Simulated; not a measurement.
## Single-point calculation of MgCd

- system: MgCd (Pmma, 4 atoms in the cell)
- method: DFT, PBE, plane waves, PAW, no spin polarisation

The structure derives from an entry of the Crystallography Open Database. Figures and captions count atoms from 1; the log counts them from 0 in places.

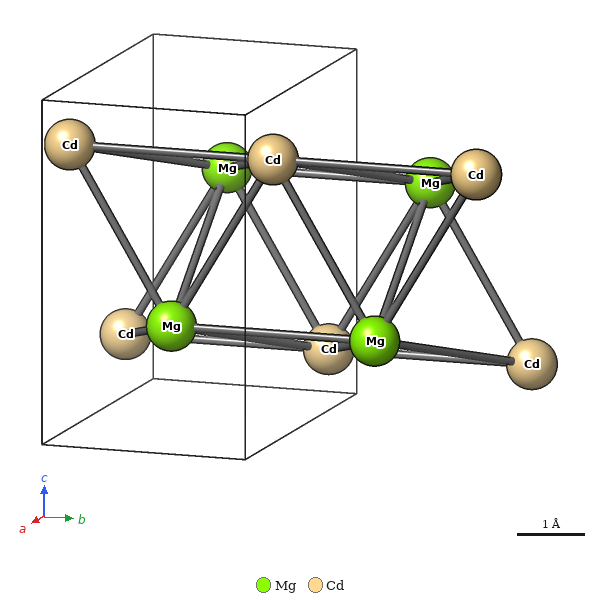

Fig. 1: The structure as given in the input (ball-and-stick view of the cell of the calculation, repeated 1 × 2 × 1, seen slightly off an axis). An atom can appear more than once, as a periodic image. Near neighbours in the periodic cell (some may lie outside the picture): Mg has 8 Cd at 3.07 to 3.12 Å and 4 Mg at 3.15 to 3.23 Å; Cd has 4 Cd at 3.12 to 3.23 Å and 8 Mg at 3.07 to 3.12 Å.

Input:
```yaml
crystal:
  lattice:
    - [5.0051003235, 0.0, 0.0]
    - [0.0, 3.2271002085, 0.0]
    - [0.0, 0.0, 5.2770003411]
  atoms:
    - { symbol: Mg, position: [0.25, 0.5, 0.682] }
    - { symbol: Mg, position: [0.75, 0.5, 0.318] }
    - { symbol: Cd, position: [0.25, 0.0, 0.177] }
    - { symbol: Cd, position: [0.75, 0.0, 0.823] }
basis:
  ecutwfc: 420
  ecutrho_ratio: 4
kpoints:
  mp_grid: { grid: [8, 10, 6] }
hamiltonian:
  xc: pbe
scf:
  occupations: { method: gaussian, width: 0.05 }
  convergence: { dr2_threshold: 1.0e-08 }
output:
  forces: true
  stress: true
```

Launch command:
```bash
dft run input.yaml --threads 4 --pin off --max-ram 9216MiB --backend cpu --events-out ev --progress --plain --runs-dir out
```

What the program printed:
```
Warning: output.stress: scf.convergence.dr2_threshold = 1e-8 eV is looser than the 4e-10 eV advised for a printed stress (1e-10 eV for each atom of the cell: 4). What an SCF threshold leaves in a stress goes as its square root, and in the free energy as the threshold itself, and one threshold admits the most on a small cell: of the crystals measured, under no hybrid functional and no lock of the moments, on runs that ended without the residual-converged pass, on stresses that held no estimate of that error, the worst erred by over 100 MPa in a component at 1e-7 eV an atom and by under 5 at 1e-10. Set scf.convergence.dr2_threshold to 4e-10 eV or tighter. The threshold is an SCF's pass mark: one that does not reach it within its budget of iterations ends unconverged, or closes short of it on a stop that the run arms, and scf.convergence.dr2_threshold's page says what that costs each kind of run
Engine: dft, aarch64-unknown-linux-gnu
Pseudopotentials: kind: paw
Pseudopotential: Mg, paw, valence charge 10, recommended cutoff 420 eV (normal), Mg.paw
Pseudopotential: Cd, paw, valence charge 20, recommended cutoff 420 eV (normal), Cd.paw
Functional definition: PBE
  parameter kappa = 0.804
  parameter beta = 0.06672455060314922
  exchange = pbe_x(kappa = kappa, mu = beta*pi^2/3)
  correlation = pbe_c(beta = beta)
Crystal: 4 atoms, lattice volume = 85.234 Å³
Basis set: ecut = 420 eV, 1667 PW (Γ), exchange–correlation on 72×48×72 points (8 copies of the dense FFT grid, shifted against one another)
Bands: 35, of which v1, the nominal top of the filled ones, is band 30 counted from 1 (29 counted from 0)
Symmetry: 8 space group operations
Space group: Pmma (ITA 51), of the structure as read, at distance tolerance 4.4e-5 Å
k-points: 120 of 480
Non-local potential: Mg, projectors of the file, l = 0: 3, l = 1: 2, l = 2: 1
Non-local potential: Cd, projectors of the file, l = 0: 3, l = 1: 2, l = 2: 2, l = 3: 1
PAW form: soft (Blöchl's): semilocal exchange-correlation on the pseudo side does not see the compensation charge
PAW one-centre angular grid: Mg, 110 points (default); XC on 64 Gauss nodes
PAW one-centre angular grid: Cd, 590 points (default); XC on 64 Gauss nodes
Initial density: superposition of atomic densities (neutral atoms: chi_scale 0, normalization atom), corrected by the library's trained network
Initial wavefunctions: pseudopotential atomic-orbital guess
Functional: x = pbe(κ = 0.804, μ = 0.2195149727645171), c = pbe(β = 0.06672455060314922)
SCF iter   1: F=—  HF=-20356.922201 eV  |F-HF|=—  |Δ(HF+E_count)|=         —  Δρ=1.09e-3  dr2=2.59e-3  ethr=1.77e-3  ⟨swp⟩=6.4  Hψ=15547  notcnv=0
preconditioner: auto → Kerker (q_TF=auto, 2.573 Å⁻¹)  [metal: Δε(μ)=0.003 eV  Ē_g=10.410 eV  σ=0.050 eV  W_gap=0.03  n_scr=22 (ndim 8)  ℏωp=21.3 eV  f_vac=0.000  D(μ)=1.96/eV (n_scr^D=10)]
SCF iter   2: F=—  HF=-20356.922796 eV  |F-HF|=—  |Δ(HF+E_count)|=   5.94e-4  Δρ=7.32e-4  dr2=1.27e-3  ethr=4.32e-6  ⟨swp⟩=2.0  Hψ=6583  notcnv=0
SCF iter   3: F=—  HF=-20356.922589 eV  |F-HF|=—  |Δ(HF+E_count)|=   2.06e-4  Δρ=1.31e-4  dr2=4.13e-5  ethr=2.11e-6  ⟨swp⟩=2.0  Hψ=4543  notcnv=0
SCF iter   4: F=—  HF=-20356.922537 eV  |F-HF|=—  |Δ(HF+E_count)|=   5.27e-5  Δρ=6.11e-5  dr2=2.55e-6  ethr=6.88e-8  ⟨swp⟩=2.0  Hψ=5796  notcnv=0
SCF iter   5: F=—  HF=-20356.922531 eV  |F-HF|=—  |Δ(HF+E_count)|=   5.95e-6  Δρ=1.90e-5  dr2=3.61e-7  ethr=4.25e-9  ⟨swp⟩=2.4  Hψ=7061  notcnv=0
SCF iter   6: F=—  HF=-20356.922531 eV  |F-HF|=—  |Δ(HF+E_count)|=   5.44e-9  Δρ=5.04e-6  dr2=3.37e-8  ethr=6.01e-10  ⟨swp⟩=2.0  Hψ=5725  notcnv=0
SCF iter   7: F=-20356.922531 eV  HF=-20356.922531 eV  |F-HF|=8.95e-10  |Δ(HF+E_count)|=   5.81e-9  Δρ=1.78e-6  dr2=2.75e-9  ethr=1.67e-11  ⟨swp⟩=4.0  Hψ=13612  notcnv=0
SCF 1 converged in 7 iterations: F = -20356.922531 eV  dr2 = 2.75e-9
  greatest PAW one-centre occupation: 1.000 electrons in one spin orbital (limit 2), on the Cd atom at site 3 (counted from 0), in its partial waves of l = 0
SCF converged after 7 iterations
Free energy (F): -20356.922531 eV
Harris-Foulkes:  -20356.922531 eV  (|F-HF|=8.95e-10)
Internal energy: -20356.920096 eV  (E = F + TS)
E sigma→0 (E₀):  -20356.921313 eV
Entropy (-TS):   -0.002435 eV (-0.609 meV/atom)
Fermi energy:    10.672431 eV
--- Per-component energies (eV) ---
  E_band       = -1569.088652
  E_kinetic    = 1160.184191
  E_local      = -9639.522231  (includes V_loc(G=0)·N_el)
  E_nonlocal   = 253.518813
  E_hartree    = 4153.273634
  E_xc         = -412.614239
  E_vxc        = -519.726206  (∫ρ·V_xc dr)
  E_paw        = -8747.262331  (= ΣΔE_a)
  E_vpaw       = -1130.092229  (= ΣTr[D̂ρ^β])
  E_aug_tail   = 0.000020  (compensation charges beyond the density's cutoff)
  E_ewald      = -7124.497953
  E_smearing   = -0.002435  (= −TS)
  E_closure    = -0.000000  (closes the sum)
  Σ components = -20356.922531   (vs F -20356.922531, Δ=0.00e0)
--- Forces (eV/Å), atoms counted from 1 ---
  atom   1  Mg     0.00000000     0.00000000    -0.03554935
  atom   2  Mg     0.00000000     0.00000000     0.03554935
  atom   3  Cd     0.00000000     0.00000000     0.08819816
  atom   4  Cd     0.00000000     0.00000000    -0.08819816
  max |Σ_I F_I| component: 1.39e-17 eV/Å
--- Stress (GPa, compression-positive) ---
        0.800606       0.000000       0.000000
        0.000000       1.103094       0.000000
        0.000000       0.000000       0.304788
  P = ⅓ Tr σ = 0.7362 GPa (7.362 kbar)
```

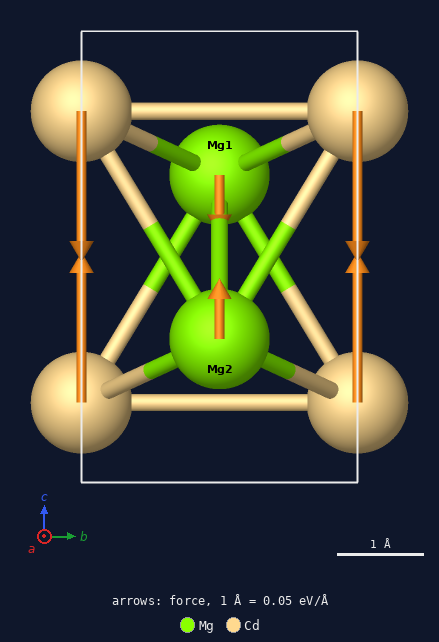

Fig. 2: Forces on the atoms as orange arrows (ball-and-stick view of the cell of the calculation, along the a axis; atoms are numbered from 1 in the order of the input). The largest act on Cd3, Cd4 (0.09 eV/Å); Mg1, Mg2 (0.04 eV/Å). The geometry is not a stationary point of this energy.

Summary:

```csv
quantity,value
outcome,converged
space group (tolerance 0.01 Å),Pmma (51)
electrons treated,60
free energy,−20356.9225 eV
Fermi energy,10.672 eV
pressure,0.74 GPa
largest force (length of the vector),0.088 eV/Å
hardware,"4 threads of Arm Neoverse V2, 24 GiB of memory available, shared host"
wall time,3.3 s (CPU time 13 s)
peak memory,0.53 GiB
```

Notes:

Settings chosen away from the usual ones: scf.convergence.dr2_threshold = 1e-08. Warnings of the run: the SCF threshold is looser than advised for the printed stress.
